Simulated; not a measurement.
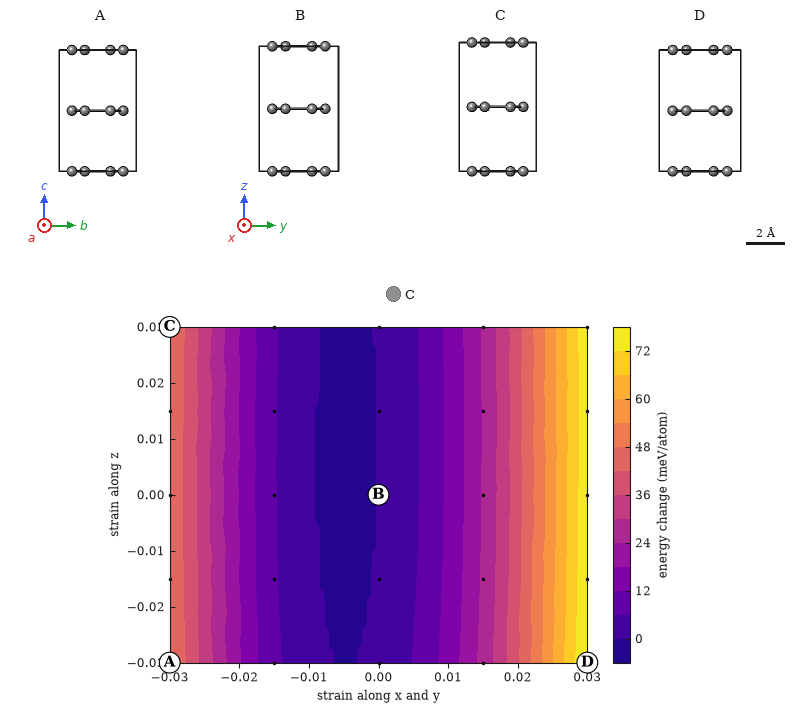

A scan of crystalline C (Fmmm): the cell is strained equally along x and y and separately along z, with the atoms kept at their fractional coordinates. x, y and z are the Cartesian axes of the input. The map is interpolated between the computed points (dots). The lettered frames are marked on it. A ball-and-stick model of the conventional cell (4 times the calculation's cell), repeated 1 × 1 × 1 with one cell outlined, seen along the a axis. Lengths and directions refer to the drawn axes.

Computed with DFT LDA, scalar-relativistic, plane waves, PAW. (plane-wave cutoff 420 eV; k-point mesh 14 × 14 × 14; occupations gaussian; smearing width 0.05 eV; no spin polarisation). Energies (free energies at the smearing named) are counted from the cell as listed in its source, which wasn't relaxed.

Q: What does the map show?

A: In pairs of (strain along x and y; strain along z): the lowest computed points lie at (0.000, 0.000), (0.000, 0.015) (0.0 meV/atom), the highest at (0.030, −0.030) (77.9 meV/atom).  Over the ranges scanned the energy rises more along the first axis, the in-plane strain. The pressure runs from −25.8 GPa at (0.030, −0.030) to 26.1 GPa at (−0.030, −0.030). The frames lie at A (−0.030, −0.030): 48.4 meV/atom, B (0.000, 0.000): 0.0 meV/atom, C (−0.030, 0.030): 48.0 meV/atom, D (0.030, −0.030): 77.9 meV/atom.

Limits of the set-up: without a dispersion correction the spacing of layers or molecules that only dispersion holds together is unreliable.

Cost: 25 of the runs behind this (LDA single point; inputs of 2 atoms) took 2.2 to 7.5 s of wall time each (median 2.7 s), on one thread of Arm Neoverse N1 or virtual AMD Turin (Zen 5). Launch command of the longest: `dft run input.yaml --threads 1 --pin off --max-ram 1228MiB --backend cpu --events-out ev --progress --plain --runs-dir out`. The hosts were shared with other jobs. The program was a development build.
